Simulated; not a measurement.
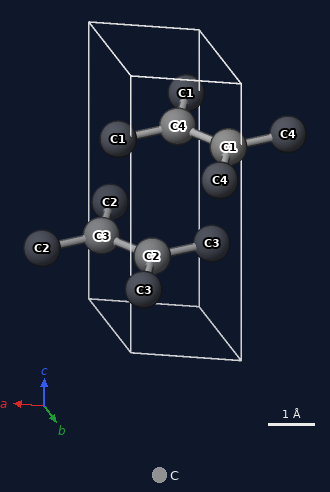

Figure 1. The input geometry (ball-and-stick view of the cell of the calculation, seen at an oblique angle; neighbours outside the cell are drawn fainter; atoms are numbered from 1 in the order of the input). An atom can appear more than once, as a periodic image. Near neighbours in the periodic cell (some may lie outside the picture): C has 3 C at 1.42 Å.

Single-point calculation of C

- system: C (Cmme, 4 atoms in the cell)
- method: DFT LDA, scalar-relativistic, plane waves, PAW, no spin polarisation

The structure derives from a Materials Project entry. Figures and captions count atoms from 1; the log counts them from 0 in places.

### Input file
```yaml
crystal:
  lattice:
    - [1.22804797, -2.12706182, 0.0]
    - [1.22804797, 2.12706182, 0.0]
    - [0.0, 0.0, 7.17326776]
  atoms:
    - { symbol: C, position: [0.08337946, 0.91662054, 0.7531376] }
    - { symbol: C, position: [0.58337946, 0.41662054, 0.2468624] }
    - { symbol: C, position: [0.91662054, 0.08337946, 0.2468624] }
    - { symbol: C, position: [0.41662054, 0.58337946, 0.7531376] }
basis:
  ecutwfc: 420
kpoints:
  mp_grid: { grid: [18, 18, 6] }
hamiltonian:
  xc: lda
scf:
  occupations: { method: gaussian, width: 0.1 }
output:
  forces: true
  stress: true
  eigenvalues: true
  populations: true
  write_density: true
  write_potential: true
  elf: true
  volumetric_format: npy
```

Launch command:
```bash
dft run input.yaml --threads 1 --pin off --max-ram 2560MiB --backend cpu --events-out ev --progress --plain --runs-dir out
```

### The program's output
```
Engine: dft, x86_64-unknown-linux-gnu
Pseudopotentials: kind: paw
Pseudopotential: C, paw, valence charge 4, recommended cutoff 420 eV (normal), C.paw
Functional definition: SPW92
  exchange = slater_x
  correlation = pw_c
Crystal: 4 atoms, lattice volume = 37.475 Å³
Basis set: ecut = 420 eV, 713 PW (Γ)
Bands: 12, of which v1, the nominal top of the filled ones, is band 8 counted from 1 (7 counted from 0)
Symmetry: 8 space group operations
Space group: Cmme (ITA 67), of the structure as read, at distance tolerance 3.3e-5 Å
k-points: 364 of 1944
Non-local potential: C, projectors of the file, l = 0: 2, l = 1: 2, l = 2: 1
PAW form: soft (Blöchl's): semilocal exchange-correlation on the pseudo side does not see the compensation charge
PAW frozen core: C, regenerated for the run's functional, and the local potential with it (the file was generated under x = pbe(κ = 0.804, μ = 0.2195149727645171), c = pbe(β = 0.06672455060314922))
PAW one-centre angular grid: C, 110 points (default); XC on 64 Gauss nodes
Initial density: superposition of atomic densities (neutral atoms: chi_scale 0, normalization atom), corrected by the library's trained network
Initial wavefunctions: pseudopotential atomic-orbital guess
Functional: x = slater, c = lda
SCF iter   1: F=—  HF=-971.912639 eV  |F-HF|=—  |Δ(HF+E_count)|=         —  Δρ=6.14e-3  dr2=4.70e-3  ethr=1.77e-3  ⟨swp⟩=5.3  Hψ=24078  notcnv=0
preconditioner: auto → none  [metal: Δε(μ)=0.024 eV  Ē_g=15.501 eV  σ=0.100 eV  W_gap=0.14  n_scr=4 (ndim 8)  ℏωp=24.3 eV  f_vac=0.055  D(μ)=0.08/eV (n_scr^D=0)  sad-step TF]
SCF iter   2: F=—  HF=-971.911879 eV  |F-HF|=—  |Δ(HF+E_count)|=   7.59e-4  Δρ=3.40e-3  dr2=1.58e-3  ethr=2.94e-5  ⟨swp⟩=1.2  Hψ=7452  notcnv=0
SCF iter   3: F=—  HF=-971.911470 eV  |F-HF|=—  |Δ(HF+E_count)|=   4.09e-4  Δρ=1.28e-4  dr2=8.71e-6  ethr=9.86e-6  ⟨swp⟩=2.0  Hψ=6934  notcnv=0
SCF iter   4: F=—  HF=-971.911477 eV  |F-HF|=—  |Δ(HF+E_count)|=   7.04e-6  Δρ=8.91e-5  dr2=1.57e-5  ethr=5.44e-8  ⟨swp⟩=2.5  Hψ=7957  notcnv=0
SCF iter   5: F=—  HF=-971.911473 eV  |F-HF|=—  |Δ(HF+E_count)|=   4.24e-6  Δρ=1.55e-5  dr2=1.10e-7  ethr=5.44e-8  ⟨swp⟩=2.1  Hψ=6074  notcnv=0
SCF iter   6: F=-971.911473 eV  HF=-971.911473 eV  |F-HF|=2.00e-10  |Δ(HF+E_count)|=   3.97e-8  Δρ=1.02e-6  dr2=5.10e-10  ethr=6.25e-10  ⟨swp⟩=9.3  Hψ=27839  notcnv=0
SCF 1 converged in 6 iterations: F = -971.911473 eV  dr2 = 5.10e-10
  greatest PAW one-centre occupation: 0.667 electrons in one spin orbital (limit 2), on the C atom at site 3 (counted from 0), in its partial waves of l = 0
```

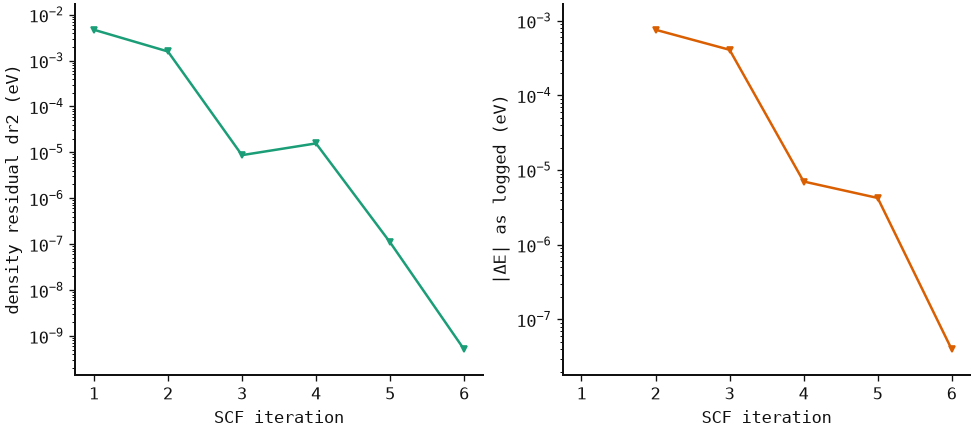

Figure 2. Convergence of the self-consistent field: density residual dr2 and size of the energy change against the SCF iteration. The residual falls almost steadily, with no more than small rises.

```
SCF converged after 6 iterations
Free energy (F): -971.911473 eV
Harris-Foulkes:  -971.911473 eV  (|F-HF|=2.00e-10)
Internal energy: -971.911079 eV  (E = F + TS)
E sigma→0 (E₀):  -971.911276 eV
Entropy (-TS):   -0.000394 eV (-0.098 meV/atom)
Fermi energy:    6.051270 eV
--- Per-component energies (eV) ---
  E_band       = -48.566418
  E_kinetic    = 364.313158
  E_local      = -691.601541  (includes V_loc(G=0)·N_el)
  E_nonlocal   = 113.845262
  E_hartree    = 216.017305
  E_xc         = -190.114357
  E_vxc        = -236.360563  (∫ρ·V_xc dr)
  E_paw        = -367.668887  (= ΣΔE_a)
  E_vpaw       = -30.797575  (= ΣTr[D̂ρ^β])
  E_aug_tail   = 0.000035  (compensation charges beyond the density's cutoff)
  E_ewald      = -416.953384
  E_core_change = 0.251330  (= ΣΔE_core)
  E_smearing   = -0.000394  (= −TS)
  E_closure    = 0.000000  (closes the sum)
  Σ components = -971.911473   (vs F -971.911473, Δ=0.00e0)
--- Forces (eV/Å), atoms counted from 1 ---
  atom   1  C      0.00000000     0.02590503    -0.00289814
  atom   2  C      0.00000000     0.02590503     0.00289814
  atom   3  C     -0.00000000    -0.02590503     0.00289814
  atom   4  C     -0.00000000    -0.02590503    -0.00289814
  max |Σ_I F_I| component: 3.33e-16 eV/Å
--- Stress (GPa, compression-positive) ---
       -5.254590      -0.000000       0.000000
       -0.000000      -5.414600      -0.000000
        0.000000      -0.000000      -1.103679
  P = ⅓ Tr σ = -3.9243 GPa (-39.243 kbar)
--- Band table (eV; the first three rows and the last of 364) ---
  k-point 0: bands = ["-13.4119", "-13.2226", "-2.3488", "-0.8937", "3.0409", "3.0464", "3.0472", "3.0654", "9.4074", "14.3975", "14.4310", "14.4519"]
  k-point 1: bands = ["-13.3998", "-13.2357", "-2.2655", "-1.0097", "3.0413", "3.0467", "3.0489", "3.0643", "9.6814", "14.1033", "14.4018", "14.4323"]
  k-point 2: bands = ["-13.3669", "-13.2708", "-2.0311", "-1.3072", "3.0423", "3.0454", "3.0519", "3.0611", "10.4473", "12.8965", "14.4106", "14.4357"]
  k-point 363: bands = ["-8.0028", "-7.9879", "-7.1617", "-7.1504", "-0.3685", "-0.3648", "3.6384", "3.7170", "7.6250", "7.6978", "13.6331", "13.6584"]
--- Löwdin populations: 4 sites ---
  site symbol       q [e]
     0      C      3.9654
     1      C      3.9654
     2      C      3.9654
     3      C      3.9654
  spilling = 0.008645 (of n_electrons = 16.000000)
```

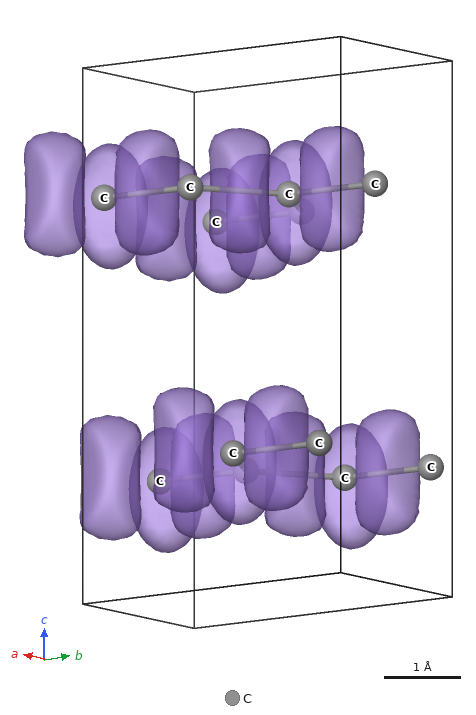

Figure 3. Isosurface of the ELF at 0.7 (purple), seen at an oblique angle. Only the valence region is drawn (cores and ρ < 0.01 e/Å³ removed). Sticks mark near contacts. The outline is the cell set on symmetry axes. The ELF exceeds this value in twelve regions between bonded C–C atoms (shared pairs), counted in one cell of 8 atoms.  Values along some short contacts: C–C (1.42 Å): the ELF peaks at about 0.95 between the atoms (a shared electron pair). The plotted fields are those of the smooth pseudo-waves, so they aren't physical inside the PAW spheres.

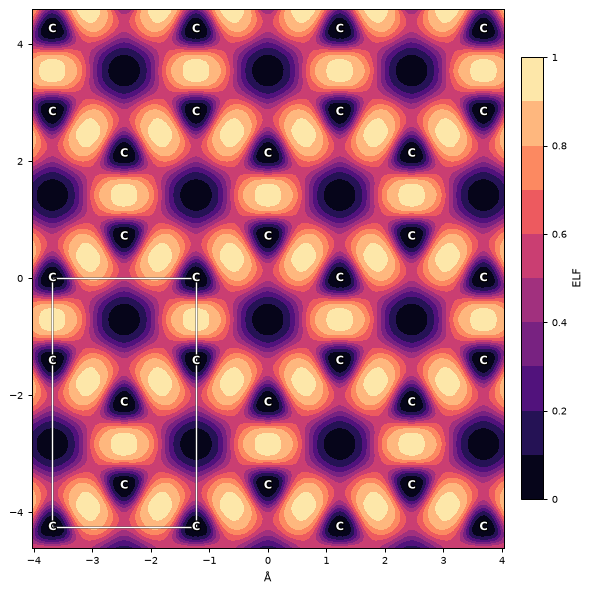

Figure 4. ELF on the (001) plane of the conventional cell. The section cuts through C sites. C–C (1.42 Å): the ELF peaks at about 0.95 between the atoms (a covalent bond).

### Summary

| quantity | value |
| --- | --- |
| outcome | converged |
| space group (tolerance 0.01 Å) | Cmme (67) |
| electrons treated | 16 |
| free energy | −971.9115 eV |
| Fermi energy | 6.051 eV |
| gap on the k-point mesh | 0.02 eV |
| pressure | −3.92 GPa |
| largest force (length of the vector) | 0.026 eV/Å |
| hardware | 1 thread of AMD EPYC (Zen 3), 189 GiB of memory available, shared host |
| wall time | 24 s |
| peak memory | 0.43 GiB |
